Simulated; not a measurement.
# NbP: reference runs

Aim: a first look at NbP with PBE, on the cell as given.

Program: an electronic-structure code. These are calculated values, not measurements. Logs are shortened: lines on timing, memory, paths and dates and some standing lists are left out, and cuts for length are marked.

## (1) The cell of the first run

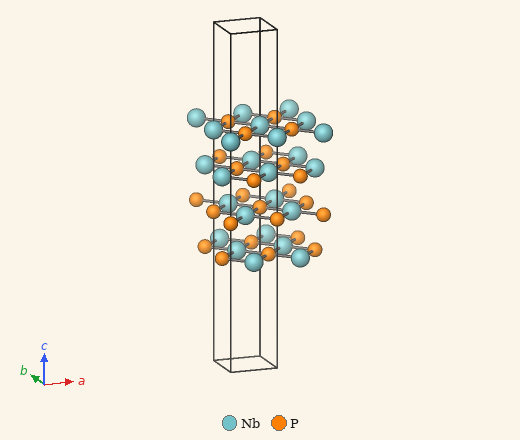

The structure, seen slightly off an axis (niobium teal, phosphorus orange).

## (2) Single point, PBE (the (0 0 1) slab of NbP, cut from the database cell, not relaxed)

input.yaml reads:

```yaml
crystal:
  lattice:
    - [3.325, 0.0, 0.0]
    - [0.0, 3.325, 0.0]
    - [0.0, 0.0, 23.535]
  atoms:
    - { symbol: Nb, position: [0.5, 0.0, 0.3186743149] }
    - { symbol: P, position: [0.0, 0.5, 0.3186743149] }
    - { symbol: Nb, position: [0.5, 0.5, 0.439558105] }
    - { symbol: P, position: [0.0, 0.0, 0.439558105] }
    - { symbol: Nb, position: [0.0, 0.5, 0.560441895] }
    - { symbol: P, position: [0.5, 0.0, 0.560441895] }
    - { symbol: Nb, position: [0.0, 0.0, 0.6813256851] }
    - { symbol: P, position: [0.5, 0.5, 0.6813256851] }
hamiltonian:
  xc: pbe
  pseudopotentials: { kind: paw }
kpoints:
  mp_grid: { grid: [8, 8, 1] }
scf:
  occupations: { method: fermi_dirac, width: 0.05 }
output:
  forces: true
  eigenvalues: true
  write_density: true
  write_potential: true
  elf: true
  volumetric_format: npy
efield:
  axis: 3
  dipole_correction: true
  ramp_width: 0.04
```

Potentials or basis: built-in PAW.

Launch:

```sh
dft run input.yaml --threads 4 --pin off --max-ram 11264MiB --backend cpu --events-out ev --progress --plain --runs-dir out
```

Log:

```text
Warning: RAYON_NUM_THREADS=4 ignored (pool sized by the plan → 4); use --threads N
Engine: dft, aarch64-unknown-linux-gnu
Pseudopotentials: kind: paw
Pseudopotential: Nb, paw, valence charge 13, recommended cutoff 420 eV (normal), Nb.paw
Pseudopotential: P, paw, valence charge 5, recommended cutoff 420 eV (normal), P.paw
Functional definition: PBE
  parameter kappa = 0.804
  parameter beta = 0.06672455060314922
  exchange = pbe_x(kappa = kappa, mu = beta*pi^2/3)
  correlation = pbe_c(beta = beta)
Crystal: 8 atoms, lattice volume = 260.194 Å³
Basis set: ecut = 420 eV, 5143 PW (Γ), exchange–correlation on 48×48×320 points (8 copies of the dense FFT grid, shifted against one another)
Bands: 44, of which v1, the nominal top of the filled ones, is band 36 counted from 1 (35 counted from 0)
Symmetry: 4 space group operations
k-points: 25 of 64
Non-local potential: Nb, projectors of the file, l = 0: 3, l = 1: 2, l = 2: 2, l = 3: 1
Non-local potential: P, projectors of the file, l = 0: 2, l = 1: 2, l = 2: 2
PAW form: soft (Blöchl's): semilocal exchange-correlation on the pseudo side does not see the compensation charge
PAW one-centre angular grid: Nb, 590 points (default); XC on 64 Gauss nodes
PAW one-centre angular grid: P, 110 points (default); XC on 64 Gauss nodes
Initial density: superposition of atomic densities (neutral atoms: chi_scale 0, normalization atom), corrected by the library's trained network
Initial wavefunctions: pseudopotential atomic-orbital guess
Functional: x = pbe(κ = 0.804, μ = 0.2195149727645171), c = pbe(β = 0.06672455060314922)
SCF iter   1: F=—  HF=-21232.392560 eV  |F-HF|=—  |Δ(HF+E_count)|=         —  Δρ=5.41e-3  dr2=8.83e-1  ethr=1.77e-3  p=-0.000 e·Å  D=-3.73e-14 V/Å  ΔV_dip=0.00 eV  dr2_dipole=5.19e-8  V_vac-E_F(+/−)=4.33/4.33 eV  ⟨swp⟩=9.2  Hψ=5737  notcnv=0
efield: sawtooth ramp at fractional position 0.9800 (placed from the atoms, in the widest stretch of the axis that holds none; the zero of the levels goes with the place), width 0.0400; the density the first Hamiltonian is built on has a dipole p = -0.000 e·Å; the dipole correction subtracts the counter field D = -3.73e-14 V/Å, which shifts the + side's vacuum level by +0.00 eV against the − side's; the planar-averaged density in the ramp window peaks in size at 6.3e-5 e/Å³
preconditioner: auto → LDOS  [metal: Δε(μ)=0.016 eV  Ē_g=6.298 eV  σ=0.050 eV  W_gap=0.08  n_scr=52 (ndim 8)  ℏωp=14.6 eV  f_vac=0.464  D(μ)=4.15/eV (n_scr^D=12)  β→1.0]
SCF iter   2: F=—  HF=-21232.375608 eV  |F-HF|=—  |Δ(HF+E_count)|=   1.70e-2  Δρ=3.66e-3  dr2=2.51e-1  ethr=1.23e-3  p=-0.000 e·Å  D=-3.36e-6 V/Å  ΔV_dip=0.00 eV  dr2_dipole=3.69e-8  V_vac-E_F(+/−)=3.92/3.92 eV  ⟨swp⟩=2.0  Hψ=1414  notcnv=0  defer=5
SCF iter   3: F=—  HF=-21232.362758 eV  |F-HF|=—  |Δ(HF+E_count)|=   1.28e-2  Δρ=5.37e-4  dr2=6.53e-3  ethr=3.49e-4  p=0.000 e·Å  D=4.05e-6 V/Å  ΔV_dip=-0.00 eV  dr2_dipole=2.73e-8  V_vac-E_F(+/−)=3.97/3.97 eV  ⟨swp⟩=2.3  Hψ=1359  notcnv=0  defer=11
SCF iter   4: F=—  HF=-21232.362814 eV  |F-HF|=—  |Δ(HF+E_count)|=   5.63e-5  Δρ=1.57e-4  dr2=1.24e-4  ethr=9.07e-6  p=0.000 e·Å  D=1.91e-6 V/Å  ΔV_dip=-0.00 eV  dr2_dipole=2.21e-9  V_vac-E_F(+/−)=3.93/3.93 eV  ⟨swp⟩=2.0  Hψ=1501  notcnv=0  defer=11
SCF iter   5: F=—  HF=-21232.362823 eV  |F-HF|=—  |Δ(HF+E_count)|=   8.88e-6  Δρ=5.55e-5  dr2=2.15e-5  ethr=1.72e-7  p=0.000 e·Å  D=9.59e-7 V/Å  ΔV_dip=-0.00 eV  dr2_dipole=8.56e-13  V_vac-E_F(+/−)=3.92/3.92 eV  ⟨swp⟩=3.4  Hψ=2259  notcnv=0  defer=11
SCF iter   6: F=—  HF=-21232.362878 eV  |F-HF|=—  |Δ(HF+E_count)|=   5.52e-5  Δρ=1.87e-5  dr2=2.71e-6  ethr=2.99e-8  p=0.000 e·Å  D=5.93e-7 V/Å  ΔV_dip=-0.00 eV  dr2_dipole=6.58e-11  V_vac-E_F(+/−)=3.92/3.92 eV  ⟨swp⟩=2.4  Hψ=1821  notcnv=0  defer=11
SCF iter   7: F=—  HF=-21232.362879 eV  |F-HF|=—  |Δ(HF+E_count)|=   4.56e-7  Δρ=5.69e-6  dr2=1.96e-7  ethr=3.77e-9  p=0.000 e·Å  D=1.20e-7 V/Å  ΔV_dip=-0.00 eV  dr2_dipole=3.62e-13  V_vac-E_F(+/−)=3.92/3.92 eV  ⟨swp⟩=2.0  Hψ=1475  notcnv=0  defer=11
SCF iter   8: F=-21232.362879 eV  HF=-21232.362879 eV  |F-HF|=9.09e-10  |Δ(HF+E_count)|=   1.24e-7  Δρ=1.36e-6  dr2=1.24e-8  ethr=1.39e-10  p=0.000 e·Å  D=4.62e-8 V/Å  ΔV_dip=-0.00 eV  dr2_dipole=3.05e-12  V_vac-E_F(+/−)=3.92/3.92 eV  ⟨swp⟩=15.7  Hψ=9423  notcnv=0
SCF 1 converged in 8 iterations: F = -21232.362879 eV  dr2 = 1.24e-8
WARN: The output density's exchange-correlation potential varies sharply where the density is thin. Do not read a vacuum level from v_tot or v_xc, or from such a field of the output density. On a cell that repeats whose density bears no net charge and no dipole along the vacuum's axis use v_es (v_loc + v_h of the components); under efield.dipole_correction with no amplitude use v_es + v_field, which holds any external_charges[].barrier, or the levels of the report's work_function block, which leave it out; under a non-zero efield.amplitude the vacuum is tilted and has no level; on a cell that repeats and bears such a dipole with no correction it is tilted too, and efield.dipole_correction with no amplitude gives each side of its ramp a level where efield: is served; in a cell that repeats whose density bears a net charge (total_charge, or a fill off its count) it is curved and has none; of a slab under crystal.periodic whose density bears no net charge use v_es, which has a level on each side, short of where the two are joined; of another it falls or rises all the way out and has none; of a slab beside external_charges read slab_vacuum_level instead, which it has where they leave it neutral. The grid or the basis barely resolves most such structure, and the values can differ between equally converged runs; as a rule a tighter scf.convergence.dr2_threshold does not remove it. Where the density itself ripples (under the LDA too) a higher basis.ecutwfc lessens it. The files hold the spikes' plane waves up to the density's cutoff. Files: v_tot_of_output_density and the like, and their columns of v_z.tsv (output.write_potential); v_xc_of_output_density and the like, and their columns of v_comp_z.tsv (output.write_potential_components). Measured: with its Gaussian average of σ = 0.25 Å subtracted twice, the exchange-correlation potential is over 0.1 eV at 498 of the grid points where the equally averaged density (valence and model cores) is under 1e-3 e/Å³, and 0.588 eV at the most among them, at an averaged density of 7.7e-8 e/Å³. See output.write_potential in the manual, Limitations
SCF converged after 8 iterations
Free energy (F): -21232.362879 eV
Harris-Foulkes:  -21232.362879 eV  (|F-HF|=9.09e-10)
Internal energy: -21232.325486 eV  (E = F + TS)
E sigma→0 (E₀):  -21232.344182 eV
Entropy (-TS):   -0.037393 eV (-4.674 meV/atom)
Fermi energy:    5.636063 eV
Dipole field:    D = -0.000002 V/Å  (p = -0.000003 e·Å, saw-weighted, corrected)
Work function:   Φ+ = 3.9158 eV   Φ− = 3.9157 eV
Levels:          The Fermi level and band energies are counted from a zero that moves with the ramp; work functions are not
--- Per-component energies (eV) ---
  E_band       = -984.674064
  E_kinetic    = 1887.089469
  E_local      = -49750.680876  (includes V_loc(G=0)·N_el)
  E_nonlocal   = 618.538565
  E_hartree    = 23914.543117
  E_xc         = -957.032562
  E_vxc        = -1106.786162  (∫ρ·V_xc dr)
  E_paw        = -14572.985960  (= ΣΔE_a)
  E_vpaw       = -461.904211  (= ΣTr[D̂ρ^β])
  E_aug_tail   = 0.000041  (compensation charges beyond the density's cutoff)
  E_efield     = 0.000000  (sawtooth field / dipole correction)
  E_vefield    = 0.000000  (∫n·V_field dr)
  E_ewald      = 17628.202720
  E_smearing   = -0.037393  (= −TS)
  E_closure    = -0.000000  (closes the sum)
  Σ components = -21232.362879   (vs F -21232.362879, Δ=0.00e0)
--- Forces (eV/Å), atoms counted from 1 ---
  atom   1  Nb     0.00000000     0.00000000     0.96249513
  atom   2  P      0.00000000     0.00000000    -0.09288136
  atom   3  Nb     0.00000000     0.00000000     0.02208878
  atom   4  P      0.00000000     0.00000000    -0.03182913
  atom   5  Nb     0.00000000     0.00000000    -0.02208850
  atom   6  P      0.00000000     0.00000000     0.03182987
  atom   7  Nb     0.00000000     0.00000000    -0.96249513
  atom   8  P      0.00000000     0.00000000     0.09288175
  max |Σ_I F_I| component: 1.40e-6 eV/Å
--- Band table (eV; the first three rows and the last of 25) ---
  k-point 0: bands = ["-49.5494", "-49.5493", "-49.4257", "-49.4063", "-25.7262", "-25.7258", "-25.6823", "-25.6794", "-25.6387", "-25.6197", "-25.6189", "-25.6129", "-25.5974", "-25.5736", "-25.4276", "-25.2673", "-7.6151", "-7.1636", "-6.6216", "-6.2162", "0.2489", "1.1864", "1.8276", "1.9595", "2.1042", "2.1286", "2.7161", "3.9741", "4.2532", "4.6220", "4.6580", "4.6686", "4.7707", "4.7808", "4.8528", "4.9172", "5.0191", "5.1616", "5.2912", "5.5909", "5.6593", "5.7104", "5.7289", "6.2629"]
  k-point 1: bands = ["-49.5461", "-49.5461", "-49.4225", "-49.4032", "-25.7336", "-25.7298", "-25.7207", "-25.7204", "-25.6834", "-25.6604", "-25.6180", "-25.6136", "-25.5930", "-25.5685", "-25.4264", "-25.2659", "-7.3653", "-6.9153", "-6.3783", "-5.9726", "0.1776", "1.1864", "1.5019", "1.6901", "1.9692", "1.9969", "2.4441", "3.0662", "3.3292", "3.3450", "3.5337", "3.8131", "4.2580", "4.6067", "4.6591", "4.9019", "5.2457", "5.4292", "5.7214", "5.8801", "5.9151", "6.4120", "7.1819", "7.1902"]
  k-point 2: bands = ["-49.5383", "-49.5382", "-49.4150", "-49.3958", "-25.8527", "-25.8486", "-25.8092", "-25.7801", "-25.7075", "-25.7072", "-25.6007", "-25.5925", "-25.5746", "-25.5561", "-25.4278", "-25.2638", "-6.6739", "-6.2227", "-5.7186", "-5.3131", "-0.0564", "0.4010", "0.5898", "1.1760", "1.2530", "1.2829", "1.7474", "1.8745", "2.0200", "2.0253", "2.2023", "3.3408", "4.4258", "5.1582", "5.2485", "5.4224", "5.5479", "5.5907", "5.9914", "6.1523", "6.2464", "6.7247", "7.4910", "7.5346"]
  k-point 24: bands = ["-49.5072", "-49.5072", "-49.3747", "-49.3747", "-25.9857", "-25.9857", "-25.9398", "-25.9398", "-25.8913", "-25.8913", "-25.8682", "-25.8682", "-25.5210", "-25.5210", "-25.3173", "-25.3173", "-5.9058", "-5.9058", "-5.7539", "-5.7539", "1.6026", "1.6026", "1.9260", "1.9260", "2.2610", "2.2610", "2.3167", "2.3167", "2.9505", "2.9505", "2.9874", "2.9874", "3.8427", "3.8427", "4.0289", "4.0289", "5.7310", "5.7310", "6.3856", "6.3856", "7.0879", "7.0879", "7.4443", "7.4443"]
```

Wall time 12 s (4 threads of Arm Neoverse V1, shared host); peak memory 0.65 GiB.

What came out:

```
Free energy                     : -21232.3629 eV
Largest force                   : 0.962 eV/Å
Band gap on the k mesh          : none (metal or under the smearing width)
Work function of the upper face : 3.92 eV
Work function of the lower face : 3.92 eV
Dipole across the slab          : 0.000 e·Å
```

Forces in eV/Å, atoms in the order of the input:
```
Nb   0.000  0.000  0.962
P    0.000  0.000 -0.093
Nb   0.000  0.000  0.022
P    0.000  0.000 -0.032
Nb   0.000  0.000 -0.022
P    0.000  0.000  0.032
Nb   0.000  0.000 -0.962
P    0.000  0.000  0.093
```

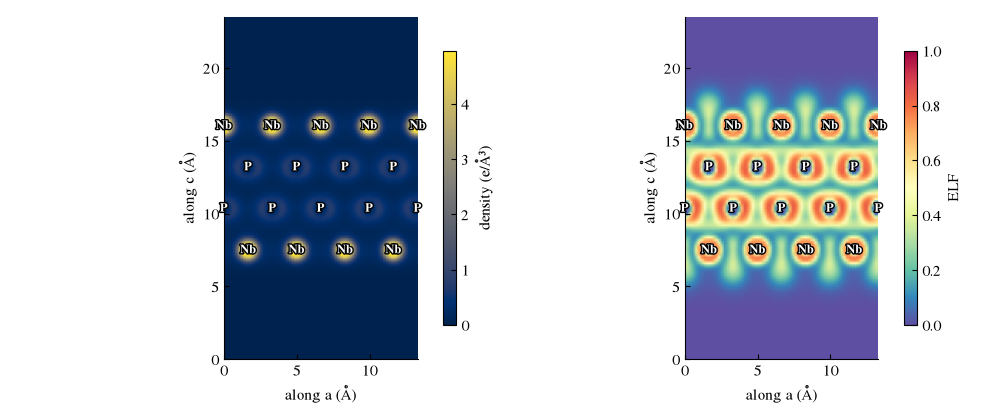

Density (left) and ELF (right) in the ac plane at y = 0.000 (fractional), which holds Nb and P. Only atoms in the plane are labelled. Both are smooth pseudo-fields of the valence electrons: close to the nuclei they are not physical.

The highest ELF values outside the cores: 0.83 beside P, off the lines to its neighbours, 0.8 Å from P.
